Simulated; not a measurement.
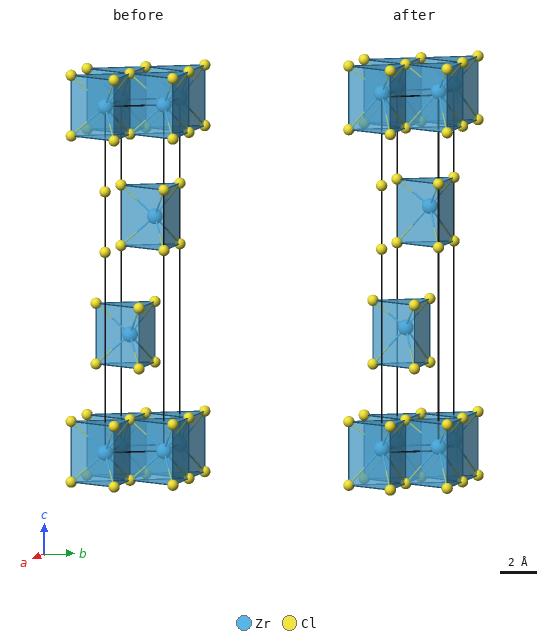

Left: a symmetric starting cell of ZrCl$_{2}$. Right: the same structure after one change, at the same scale. The picture is a polyhedral view of the conventional cell (3 times the calculation's cell), seen slightly off an axis. Lengths and directions refer to the drawn axes.

Theory: DFT PBE, scalar-relativistic, plane waves, PAW. (plane-wave cutoff 420 eV; k-point mesh 9 × 9 × 9; occupations gaussian; smearing width 0.02 eV; no spin polarisation)

**Which change leads from the left to the right?**

The cell is strained by +2.7 % along c and −3.3 % across it (volume −3.9 %) and atoms are displaced by up to 0.21 Å (root mean square over those that move 0.15 Å) relative to the cell: Zr 0.21 Å along +c. No relaxation follows. The starting cell wasn't computed here and needn't be at equilibrium, so pressure and forces aren't due to the change alone.

**How do the computed properties respond?**

The pressure is 10.5 GPa (not all of it need come from the change, since the unchanged cell can be under pressure at this level too). The principal stresses (compression positive) are 4.4 GPa along c and 13.5 GPa across it. The largest force is 5.9 eV/Å, on the Zr atom, along −c. The forces mostly point back along the displacements (cosine −0.94). Among the bonded contacts that change: Cl–Zr 2.586 → 2.385 to 2.827 Å. The space group stays R3m (No. 160).

Cost: the PBE single point behind this (3 atoms in its input) needed 6.5 s of wall time on one thread (processor not recorded). The program was a development build.
